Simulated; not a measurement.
MoPt. A set of calculations on one system.

Space group Pmma; the calculation finds a residual pressure of about 4 GPa at this fixed cell. The cell comes from a database of computed structures, not from a measurement.

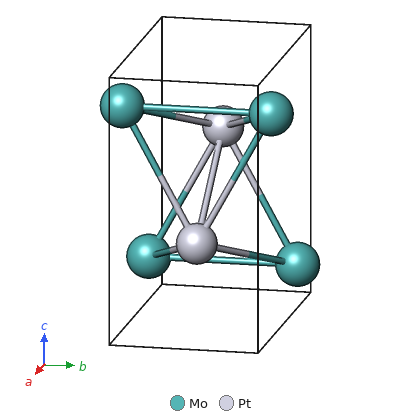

The conventional cell.

```cif
data_structure
_symmetry_space_group_name_H-M 'P 1'
_symmetry_Int_Tables_number 1
_cell_length_a 4.4766
_cell_length_b 2.7337
_cell_length_c 4.9584
_cell_angle_alpha 90.000
_cell_angle_beta 90.000
_cell_angle_gamma 90.000
_cell_volume 60.68
loop_
_atom_site_label
_atom_site_type_symbol
_atom_site_fract_x
_atom_site_fract_y
_atom_site_fract_z
_atom_site_occupancy
Mo1 Mo 0.25000 0.00000 0.16175 1
Mo2 Mo 0.75000 0.00000 0.83825 1
Pt1 Pt 0.25000 0.50000 0.66273 1
Pt2 Pt 0.75000 0.50000 0.33727 1
```

Computed with DFT PBE, scalar-relativistic, plane waves, PAW.

Core electrons are frozen (PAW), so the maps are meaningful between the atoms, not at the nuclei.

Part 1: Bonding charge

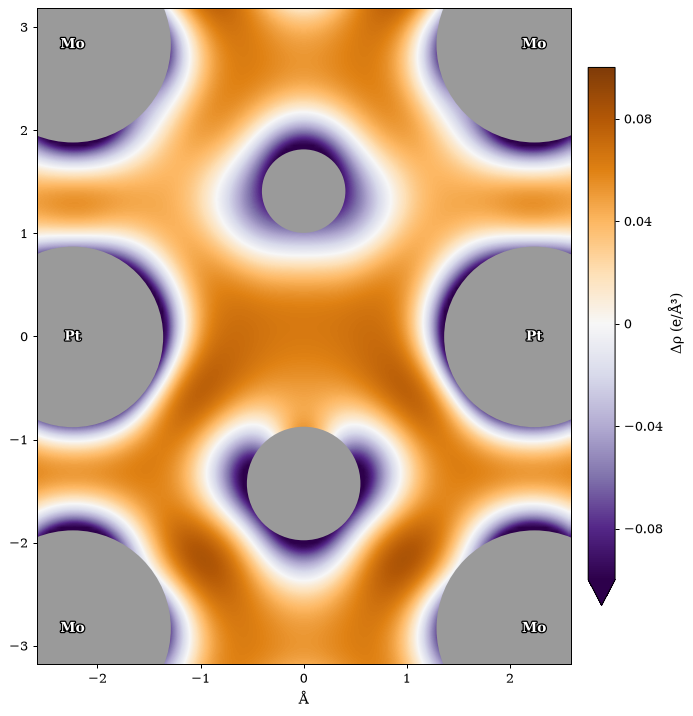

Density of the crystal less the sum of free-atom densities: a map on the (011) plane of the conventional cell, with grey discs over the atomic cores. Cores are masked to 1.0 Å (Mo) and 0.9 Å (Pt).

What does the deformation density say about the bonding?

Mo–Mo (2.73 Å): Δρ is +0.09 e/Å³ at the midpoint, where it peaks: a build-up of bond charge (this contact isn't in the plane drawn).
Pt–Pt (2.73 Å): Δρ is +0.06 e/Å³ at the midpoint (this contact isn't in the plane drawn).
Mo–Pt (2.76 Å): Δρ is +0.06 e/Å³ at the midpoint.
Over the whole cell, outside the masked cores, the largest gain, 0.12 e/Å³, lies 1.4 Å from a molybdenum nucleus, and the largest loss lies at the edge of the masked core of Mo.
In all about 0.41 e an atom is rearranged against the free atoms.
Bader charges: Mo +0.77 and Pt −0.77 e. Among metals such charges hang on how the charge between the atoms is shared out.

Part 2: States by energy

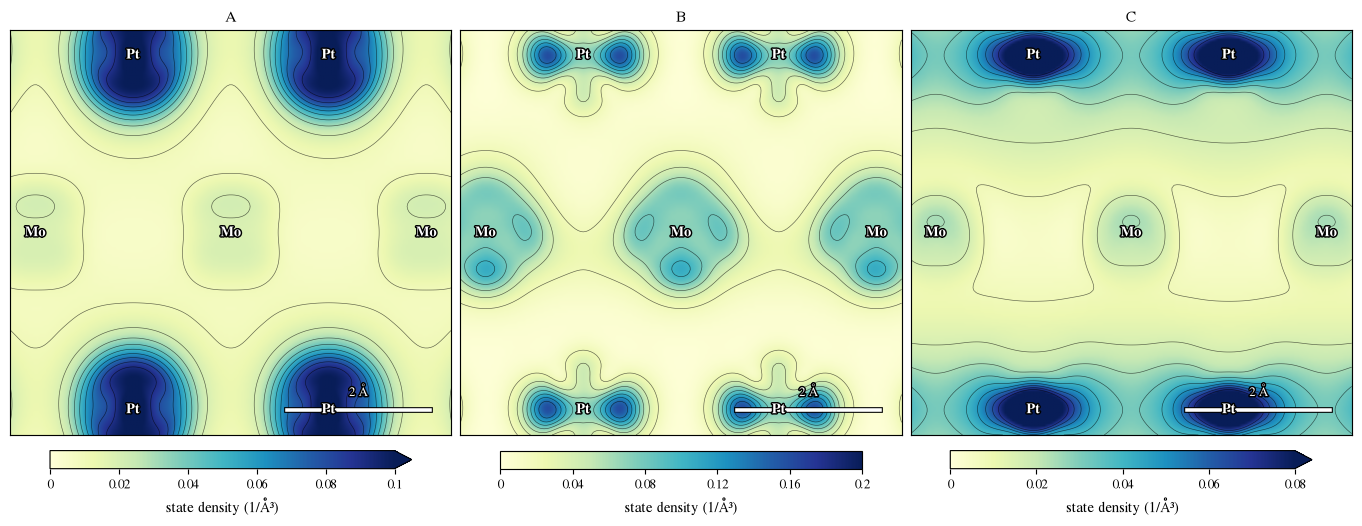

MoPt: densities of the states in three energy windows, on the (100) plane of the conventional cell.

Match the panels to the energy ranges (zero at the Fermi level): −9.4 to −6.2 eV, −6.2 to −3.1 eV and −0.25 to +0.25 eV.

Panel A: −6.2 to −3.1 eV, the middle third of the occupied valence band, mainly Pt 5d (70 %) and Mo 4d (20 %).
Panel B: −0.25 to +0.25 eV, the states at the Fermi level, mainly Mo 4d (65 %) and Pt 5d (35 %).
Panel C: −9.4 to −6.2 eV, the lower third of the occupied valence band, mainly Pt 5d (40 %), Pt 6s (25 %) and Mo 4d (20 %).
The characters are Löwdin shares on a minimal set of atomic orbitals.

Part 3: Change of volume

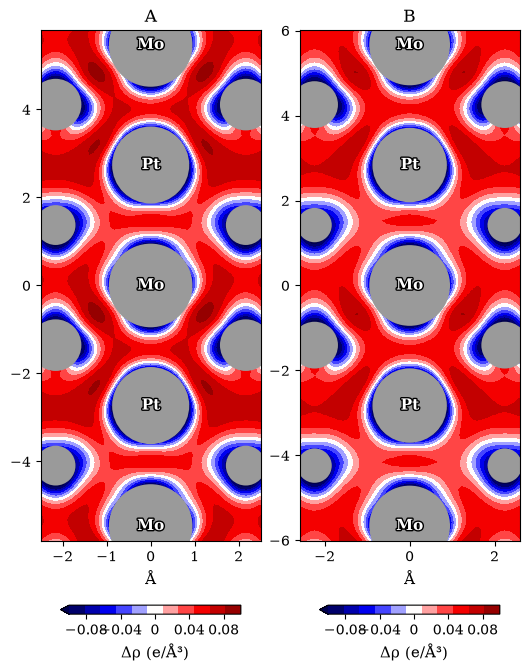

MoPt: deformation density on the (011̄) plane of the conventional cell at two volumes, with the same fractional coordinates and one colour scale. Grey discs cover the cores. Panel A has 90 % of the volume of panel B.

How do bonds, bonding charge and pressure respond to this change of volume?

From B to A, Mo–Pt goes from 2.76 to 2.67 Å, and Δρ at its midpoint from +0.06 to +0.07 e/Å³. The pressure is 4 GPa in B and 43 GPa in A. The rearranged charge is 0.41 e an atom in B and 0.40 e in A.

Part 4: Putting it together

The two pressures give a mean stiffness −ΔP/Δln V of about 375 GPa over this range, with the atoms held at their fractional positions.

Run times: 96 s (base cell), 59 s (state densities) and 94 s (scaled cell), on 1 thread of Arm Neoverse N1, on a shared host.
